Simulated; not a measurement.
Si8C8O (cell charge −1, with a compensating background) (cell with a defect)

Input

```
crystal:
  lattice:
    - [0.0, 0.0, 5.0742922929]
    - [-3.0919365161, 5.3553911397, 0.0]
    - [-3.0919365161, -5.3553911397, 0.0]
  atoms:
    - { symbol: Si, position: [0.4982782771, 0.1677533624, 0.3355067249] }
    - { symbol: Si, position: [0.5224797699, 0.6666666667, 0.3333333333] }
    - { symbol: Si, position: [0.4982782771, 0.1677533624, 0.8322466376] }
    - { symbol: Si, position: [0.4982782771, 0.6644932751, 0.8322466376] }
    - { symbol: Si, position: [1.008522083, 0.8384881354, 0.1615118646], spin: 0.1 }
    - { symbol: Si, position: [1.008522083, 0.3230237292, 0.1615118646], spin: 0.1 }
    - { symbol: Si, position: [1.008522083, 0.8384881354, 0.6769762708], spin: 0.1 }
    - { symbol: Si, position: [0.9977334382, 0.3333333333, 0.6666666667] }
    - { symbol: C, position: [0.8629378477, 0.1756083668, 0.3512167335], spin: 0.1 }
    - { symbol: C, position: [0.8908114332, 0.6666666667, 0.3333333333] }
    - { symbol: C, position: [0.8629378477, 0.1756083668, 0.8243916332], spin: 0.1 }
    - { symbol: C, position: [0.8629378477, 0.6487832665, 0.8243916332], spin: 0.1 }
    - { symbol: C, position: [0.3898408073, 0.8286129269, 0.1713870731], spin: 0.1 }
    - { symbol: C, position: [0.3898408073, 0.3427741461, 0.1713870731], spin: 0.1 }
    - { symbol: C, position: [0.3898408073, 0.8286129269, 0.6572258539], spin: 0.1 }
    - { symbol: C, position: [0.3665368074, 0.3333333333, 0.6666666667] }
    - { symbol: O, position: [0.1103681726, 0.0, 0.0], spin: 0.1 }
  host:
    lattice:
      - [3.0919365161, 0.0, 0.0]
      - [-1.545968258, 2.6776955698, 0.0]
      - [0.0, 0.0, 5.0742922929]
    atoms:
      - { symbol: Si, position: [0.3333333333, 0.6666666667, 0.4995817072] }
      - { symbol: Si, position: [0.6666666667, 0.3333333333, 0.9995817072] }
      - { symbol: C, position: [0.3333333333, 0.6666666667, 0.8754182928] }
      - { symbol: C, position: [0.6666666667, 0.3333333333, 0.3754182928] }
total_charge: -1
basis:
  ecutwfc: 420
  xc_grid: 2
kpoints:
  mp_grid: { grid: [2, 2, 2], shift: [0.0, 0.0, 0.0] }
hamiltonian:
  xc: pbe
scf:
  occupations: { method: gaussian, width: 0.01 }
output:
  forces: true
  stress: false
  eigenvalues: true
  populations: true
  charged_corrections:
    defect_position: [0.16666667, 0.0, 0.0]
    epsilon: [[10.2148, 0.0, 0.0], [0.0, 10.2148, 0.0], [0.0, 0.0, 11.3838]]
  write_density: true
  write_potential: true
  elf: true
  volumetric_format: npy
magnetization:
  spin_polarized: true
relax:
  adjacent_minimum: "off"
  f_tol: 0.025
  max_steps: 45
```

Launched as:

```sh
dft run input.yaml --threads 4 --pin off --max-ram 10240MiB --backend cpu --events-out ev --progress --plain --runs-dir out
```

The fields are those of the run's last geometry, not of the input's.

Spin-polarised.

Theory: DFT PBE, scalar-relativistic, plane waves, PAW.

In a PAW calculation such maps are meaningful between the atoms, not at the nuclei.

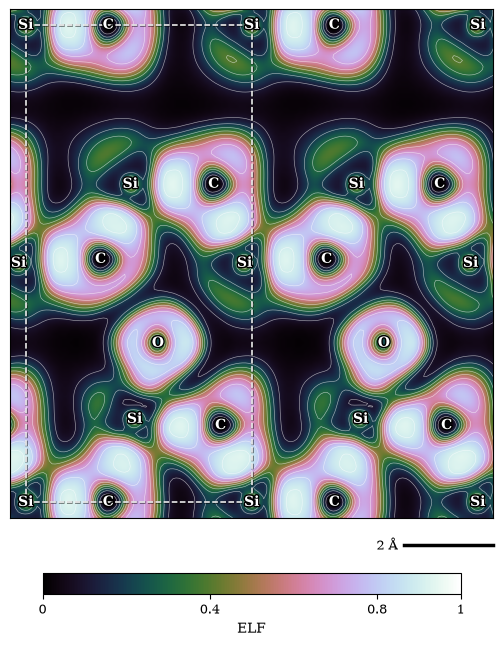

Figure 1. Electron localisation function on the (011) plane of the calculation cell.

Q: Read the bonding off the picture.

A: Atoms in the plane: Si, C and O. Si–O (1.78 Å): the ELF peaks at about 0.85 between the atoms. Si–C (1.81 Å): the ELF peaks at about 0.90 between the atoms. Si–C (1.86 Å): the ELF peaks at about 0.95 between the atoms. Si–C (1.90 Å): the ELF peaks at about 0.95 between the atoms. Si–C (1.96 Å): the ELF peaks at about 0.90 between the atoms. The ELF also peaks beside O, away from the bonds: lone-pair regions.

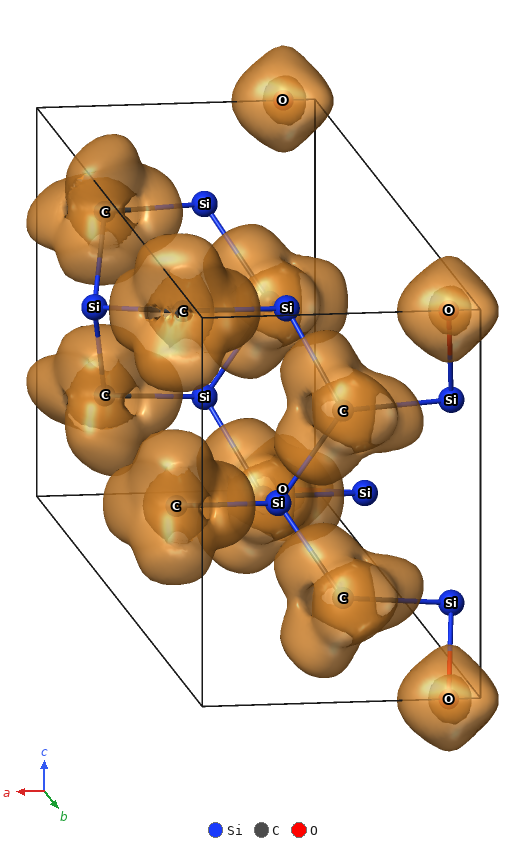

Figure 2. Isosurface of the ELF at 0.7 (orange), seen at an oblique angle. Core shells and regions of very low density are left out. Sticks mark near contacts.

Q: Identify the bonds, lone pairs and shells in this picture.

A: The ELF exceeds this value in eight regions on C in which the atom's valence shell and bonds are merged and one region on O in which the atom's valence shell and bonds are merged, counted in one cell of 17 atoms. Any copies at cell faces, edges or corners count once.

Q: Metal or insulator at this level of theory?

A: It has no gap at the Fermi level at this level of theory.

Timing: the PBE relaxation behind this (17 atoms in its input) took 11 s on 4 threads of Arm Neoverse V1, with a peak memory of 0.52 GiB. The machine was shared with other jobs. The program was a development build.
